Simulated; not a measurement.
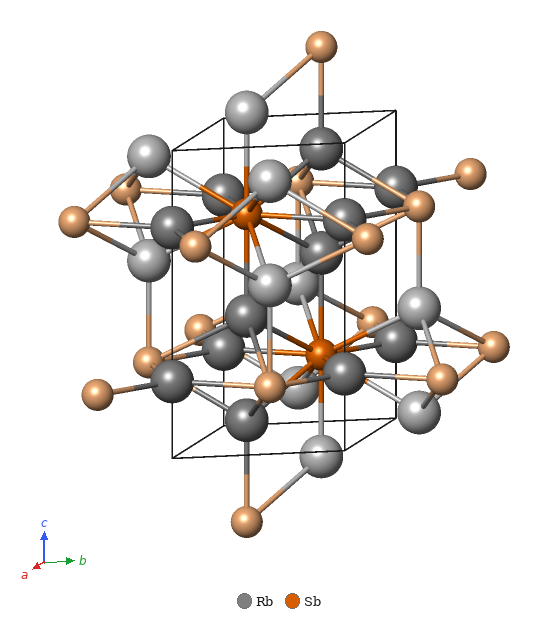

Ball-and-stick representation of a periodic structure, projected slightly off an axis. The box is the simulation cell; atoms on or close to its faces, edges and corners are drawn wherever they repeat. Neighbours across the faces are drawn wherever a bond reaches them, in fainter colours.

Input used:
```yaml
crystal:
  lattice:
    - [6.4211062352, 0.0, 0.0]
    - [-3.2105531176, 5.5608411201, 0.0]
    - [0.0, 0.0, 11.3755108527]
  atoms:
    - { symbol: Rb, position: [0.0, 0.0, 0.25] }
    - { symbol: Rb, position: [0.0, 0.0, 0.75] }
    - { symbol: Rb, position: [0.3333333333, 0.6666666667, 0.5805972414] }
    - { symbol: Rb, position: [0.6666666667, 0.3333333333, 0.0805972414] }
    - { symbol: Rb, position: [0.6666666667, 0.3333333333, 0.4194027586] }
    - { symbol: Rb, position: [0.3333333333, 0.6666666667, 0.9194027586] }
    - { symbol: Sb, position: [0.3333333333, 0.6666666667, 0.25] }
    - { symbol: Sb, position: [0.6666666667, 0.3333333333, 0.75] }
basis:
  ecutwfc: 420
kpoints:
  mp_grid: { grid: [6, 6, 4] }
  band_path:
    path:
      - [[0.0, 0.0, 0.0], [0.5, 0.0, 0.0], [0.33333333, 0.33333333, 0.0], [0.0, 0.0, 0.0], [0.0, 0.0, 0.5], [0.5, 0.0, 0.5], [0.33333333, 0.33333333, 0.5], [0.0, 0.0, 0.5]]
      - [[0.5, 0.0, 0.5], [0.5, 0.0, 0.0]]
      - [[0.33333333, 0.33333333, 0.5], [0.33333333, 0.33333333, 0.0]]
    npoints: 14
hamiltonian:
  xc: pbe
scf:
  occupations: { method: gaussian, width: 0.01 }
  n_extra_bands: 20
output:
  forces: true
  stress: true
  eigenvalues: true
  populations: true
  dos: { projected: true, de: 0.02, nscf_kmesh: { grid: [9, 9, 6] } }
  bader: true
  write_density: true
  write_potential: true
  elf: true
  volumetric_format: npy
```
Run as:
```sh
dft run input.yaml --threads 2 --pin off --max-ram 5120MiB --backend cpu --events-out ev --progress --plain --runs-dir out
```

Level of theory and settings: DFT PBE, scalar-relativistic, plane waves, PAW, a 420 eV plane-wave basis, a 6×6×4 sampling of the Brillouin zone, Gaussian smearing of 0.01 eV, no spin polarisation.

What net charge does each kind of atom have (Bader)?

Answer. Rb +0.64 e; Sb -1.92 e. The transfer is large, as in an ionic solid.

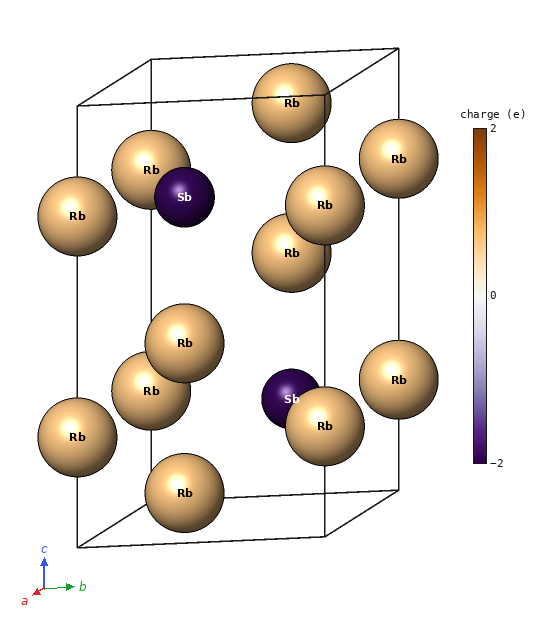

The atoms coloured by those charges.

Origin of the cell: a structure listed in the Materials Project. Earlier steps of the study may have refined or changed the cell and positions. It went into a calculation with the program.

Time and hardware: a run of the PBE single point behind this (8 atoms in its input) needed 2 min of wall time on 2 threads of Arm Neoverse V1, with a peak memory of 1.8 GiB. The host was shared, so the time is rough. The program was a development build.
